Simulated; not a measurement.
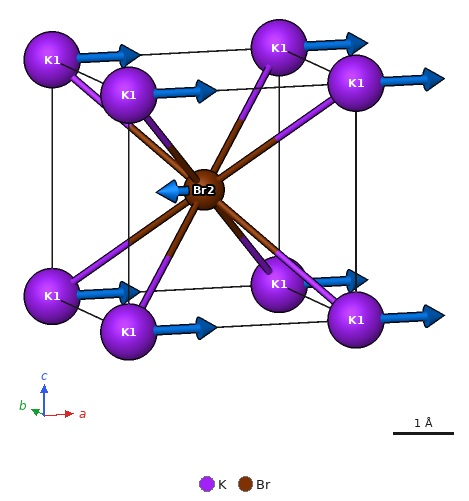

The lowest optical mode of solid KBr, space group Pm-3m (No. 221), at the zone centre. Displacements are drawn as blue arrows; their common scale and sign are arbitrary. Style: ball-and-stick. Shown: the cell of the calculation, slightly off an axis.

These are results of DFT PBE, scalar-relativistic, plane waves, PAW, not measurements. Set-up: plane-wave cutoff 420 eV; k-point mesh 6 × 6 × 6; occupations gaussian; smearing width 0.05 eV; no spin polarisation.

Frequencies are those without the non-analytic (LO–TO) term.

Is the structure stable against all modes at this point?

Answer. Yes: this softest mode has a real frequency, and so have all others here. That speaks for this wave vector alone: the rest of the zone isn't judged here. This is the T₁u mode (triply degenerate; one member of the set is drawn) at 75 cm⁻¹, the only optical level, infrared-active by symmetry. The K sublattice moves against the Br sublattice, along a; the kinetic energy is shared as K 67 %, Br 33 %.

Run time: the PBE phonon run behind this needed 3.1 s of wall time on 2 threads of Arm Neoverse V1, with a peak memory of 0.33 GiB. Command: `dft run input.yaml --threads 2 --pin off --max-ram 5120MiB --backend cpu --events-out ev --progress --plain --runs-dir out`. The host was shared, so the time is rough. The program was a development build.
